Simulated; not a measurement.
## GdTl3: a failed or faulty run and its cure

System: GdTl3 (8 atoms in the cell).
Method of run A: DFT, PBE, plane waves, PAW, Ueff = 30 eV on Tl g.

The structure derives from an entry of the Crystallography Open Database. Text and figures count atoms from 1; the logs count them from 0 in places.

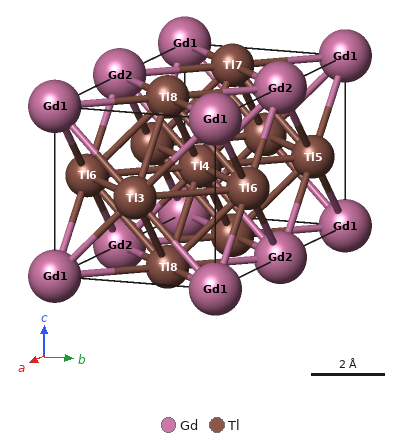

**Figure 1.** The structure (ball-and-stick view of the cell of the calculation, seen slightly off an axis; atoms are numbered from 1 in the order of the input). Near neighbours in the crystal (not all of them lie inside the picture): Gd has 12 Tl at 3.36 Å; Tl has 4 Gd at 3.36 Å and 8 Tl at 3.36 Å.

The input, run A:
```yaml
crystal:
  lattice:
    - [9.49927516, 0.0, 0.0]
    - [0.0, 4.74963758, 0.0]
    - [0.0, 0.0, 4.74963758]
  atoms:
    - { symbol: Gd, position: [0.0, 0.0, 0.0], spin: 7.0 }
    - { symbol: Gd, position: [0.5, 0.0, 0.0], spin: -7.0 }
    - { symbol: Tl, position: [0.0, 0.5, 0.5] }
    - { symbol: Tl, position: [0.5, 0.5, 0.5] }
    - { symbol: Tl, position: [0.25, 0.0, 0.5] }
    - { symbol: Tl, position: [0.75, 0.0, 0.5] }
    - { symbol: Tl, position: [0.25, 0.5, 0.0] }
    - { symbol: Tl, position: [0.75, 0.5, 0.0] }
kpoints:
  mp_grid: { grid: [2, 4, 4], shift: [0, 0, 0] }
magnetization:
  spin_polarized: true
scf:
  occupations: { method: fermi_dirac }
  max_iter: 80
hamiltonian:
  pseudopotentials: { kind: paw }
  xc: pbe
  hubbard: { sites: [{ species: Tl, l: g, u_eff: 30.0 }] }
basis:
  ecutwfc: 420
output:
  forces: true
  stress: true
  eigenvalues: true
```

Command:
```bash
dft run input.yaml --threads 1 --pin off --max-ram 2560MiB --backend cpu --events-out ev --progress --plain --runs-dir out
```

Hardware: 1 thread of AMD EPYC (Zen 5), 176 GiB of memory available, shared host.

Output (run A):
```
Error: YAML parse error: error: line 25 column 12: hamiltonian.hubbard: unknown variant `g`, expected one of `s`, `p`, `d`, `f`
  --> <input>:25:12
   |
23 |   pseudopotentials: { kind: paw }
24 |   xc: pbe
25 |   hubbard: { sites: [{ species: Tl, l: g, u_eff: 30.0 }] }
   |            ^ hamiltonian.hubbard: unknown variant `g`, expected one of `s`, `p`, `d`, `f`
26 | basis:
27 |   ecutwfc: 420
   |
```

Question: Diagnose this run and give a change of the input that cures it.

Answer: The input was spoiled on purpose: a U on a shell that isn't there (`hamiltonian.hubbard`). The program refused the input: “YAML parse error: error: line 25 column 12: hamiltonian.hubbard: unknown variant `g`, expected one of `s`, `p`, `d`, `f` --> <input>:25:12 | 23 | pseudopotentials: { kind: paw } 24 | xc: pbe 25 | hubbard: { sites: [{ species: Tl, l: g, u_eff: 30.0 }] } | ^ hamiltonian.hubbard: unknown variant `g`, expected one of `s`, …”

A run of the same system that converges differs from this input as follows (lines with − go, lines with + come):
```diff
-  max_iter: 80
-  hubbard: { sites: [{ species: Tl, l: g, u_eff: 30.0 }] }
+  write_density: true
+  write_potential: true
+  elf: true
+  volumetric_format: npy
```

Output, shortened to warnings, some set-up lines, iterations and results (run B):
```
Basis set: ecut = 420 eV, 4191 PW (Γ), exchange–correlation on 128×64×64 points (8 copies of the dense FFT grid, shifted against one another)
Symmetry: 16 space group operations
k-points: 12 of 32
Initial density: superposition of atomic densities (chi_scale 0.1, normalization cell)
[...]
SCF iter   1: F=—  HF=-87332.024095 eV  |F-HF|=—  |Δ(HF+E_count)|=         —  Δρ=1.43e-2 (↑1.43e-2 ↓1.43e-2)  dr2=1.65e0  dr2_m=1.41e-1  M=0.000 μB ∫|m|=14.121 μB  β_m=0.30  …
SCF iter   2: F=—  HF=-87331.767988 eV  |F-HF|=—  |Δ(HF+E_count)|=   2.56e-1  Δρ=1.12e-2 (↑1.12e-2 ↓1.12e-2)  dr2=9.16e-1  dr2_m=9.45e-2  M=0.000 μB ∫|m|=14.151 μB  β_m=0.65  …
SCF iter   3: F=—  HF=-87331.702850 eV  |F-HF|=—  |Δ(HF+E_count)|=   6.51e-2  Δρ=3.41e-3 (↑3.41e-3 ↓3.41e-3)  dr2=4.55e-2  dr2_m=1.38e-2  M=0.000 μB ∫|m|=14.265 μB  β_m=0.75  …
SCF iter   4: F=—  HF=-87331.696377 eV  |F-HF|=—  |Δ(HF+E_count)|=   6.47e-3  Δρ=2.23e-3 (↑2.23e-3 ↓2.23e-3)  dr2=5.16e-2  dr2_m=8.97e-4  M=0.000 μB ∫|m|=14.336 μB  β_m=0.65  …
SCF iter   5: F=—  HF=-87331.692867 eV  |F-HF|=—  |Δ(HF+E_count)|=   3.51e-3  Δρ=6.00e-4 (↑6.00e-4 ↓6.00e-4)  dr2=3.03e-3  dr2_m=1.30e-4  M=0.000 μB ∫|m|=14.362 μB  β_m=0.83  …
SCF iter   6: F=—  HF=-87331.693433 eV  |F-HF|=—  |Δ(HF+E_count)|=   5.67e-4  Δρ=1.42e-4 (↑1.42e-4 ↓1.42e-4)  dr2=2.03e-4  dr2_m=3.51e-6  M=0.000 μB ∫|m|=14.377 μB  β_m=0.91  …
SCF iter   7: F=—  HF=-87331.693496 eV  |F-HF|=—  |Δ(HF+E_count)|=   6.22e-5  Δρ=7.34e-5 (↑7.34e-5 ↓7.34e-5)  dr2=8.79e-5  dr2_m=2.12e-6  M=0.000 μB ∫|m|=14.377 μB  β_m=0.96  …
SCF iter   8: F=—  HF=-87331.693548 eV  |F-HF|=—  |Δ(HF+E_count)|=   5.20e-5  Δρ=2.00e-5 (↑2.00e-5 ↓2.00e-5)  dr2=7.64e-6  dr2_m=7.29e-8  M=0.000 μB ∫|m|=14.375 μB  β_m=0.98  …
SCF iter   9: F=—  HF=-87331.693547 eV  |F-HF|=—  |Δ(HF+E_count)|=   3.81e-7  Δρ=4.62e-6 (↑4.62e-6 ↓4.62e-6)  dr2=2.91e-7  dr2_m=2.75e-9  M=0.000 μB ∫|m|=14.375 μB  β_m=0.99  …
SCF iter  10: F=-87331.693547 eV  HF=-87331.693547 eV  |F-HF|=2.62e-10  |Δ(HF+E_count)|=   4.11e-8  Δρ=1.21e-6 (↑1.21e-6 ↓1.21e-6)  dr2=1.44e-8  dr2_m=2.53e-10  M=0.000 μB …
SCF 1 converged in 10 iterations: F = -87331.693547 eV  dr2 = 1.44e-8
SCF converged after 10 iterations
Magnetization: 0.0000 μB (57.0000 up, 57.0000 down)
Absolute magnetization: 14.3772 μB (∫|ρ↑−ρ↓|, with the PAW one-centre terms)
Spin contamination: 6.8597 ħ² per cell (⟨S²⟩ above its minimum at these occupations)
Per-site moments (μB) at R_I (Å): [(6.983599855425644, 1.3853816381610409), (-6.983599855425644, 1.3853816381610409), (0.005295297557365681, 1.3853816381610409), (-0.005295297557365681, 1.3853816381610409), (4.915453486287379e-17, 1.3853816381610409), (-5.835560068566925e-17, 1.3853816381610409), …
Free energy (F): -87331.693547 eV
Harris-Foulkes:  -87331.693547 eV  (|F-HF|=2.62e-10)
Internal energy: -87331.500170 eV  (E = F + TS)
E sigma→0 (E₀):  -87331.596858 eV
Entropy (-TS):   -0.193377 eV (-24.172 meV/atom)
Fermi energy:    12.492381 eV
--- Per-component energies (eV) ---
  E_band       = 142.836922
  E_kinetic    = 2811.544795
  E_local      = -8999.002739  (includes V_loc(G=0)·N_el)
  E_nonlocal   = 2489.092384
  E_hartree    = 3530.657621
  E_xc         = -1848.956009
  E_vxc        = -1357.892473  (∫ρ·V_xc dr)
  E_paw        = -73896.315723  (= ΣΔE_a)
  E_vpaw       = -1862.213506  (= ΣTr[D̂ρ^β])
  E_aug_tail   = 0.000201  (compensation charges beyond the density's cutoff)
  E_ewald      = -11418.520700
  E_smearing   = -0.193377  (= −TS)
  E_closure    = 0.000000  (closes the sum)
  Σ components = -87331.693547   (vs F -87331.693547, Δ=0.00e0)
--- Forces (eV/Å), atoms counted from 1 ---
  atom   1  Gd     0.00000000     0.00000000     0.00000000
  atom   2  Gd     0.00000000     0.00000000     0.00000000
  atom   3  Tl     0.00000000     0.00000000     0.00000000
  atom   4  Tl    -0.00000000    -0.00000000     0.00000000
  atom   5  Tl    -0.00000000    -0.00000000     0.00000000
  atom   6  Tl     0.00000000     0.00000000     0.00000000
  atom   7  Tl    -0.00000000     0.00000000     0.00000000
  atom   8  Tl     0.00000000     0.00000000     0.00000000
  max |Σ_I F_I| component: 3.03e-28 eV/Å
--- Stress (GPa, compression-positive) ---
        1.772630      -0.000000       0.000000
        0.000000       1.884204       0.000000
        0.000000       0.000000       1.884204
  P = ⅓ Tr σ = 1.8470 GPa (18.470 kbar)
```

The two runs side by side:

```csv
quantity,run A,run B
outcome,refused,converged
free energy per atom (eV),–,−10916.4617
net moment of the cell (μB),–,0.00
absolute moment of the cell (μB),–,14.38
pressure (GPa),–,1.85
volume per atom (Å³),–,26.79
largest force (eV/Å),–,0.000
SCF iterations,–,10
irreducible k-points,–,12
plane waves at Γ,–,4191
```

Notes on run B: Spin–orbit coupling is left out, which matters for Tl.
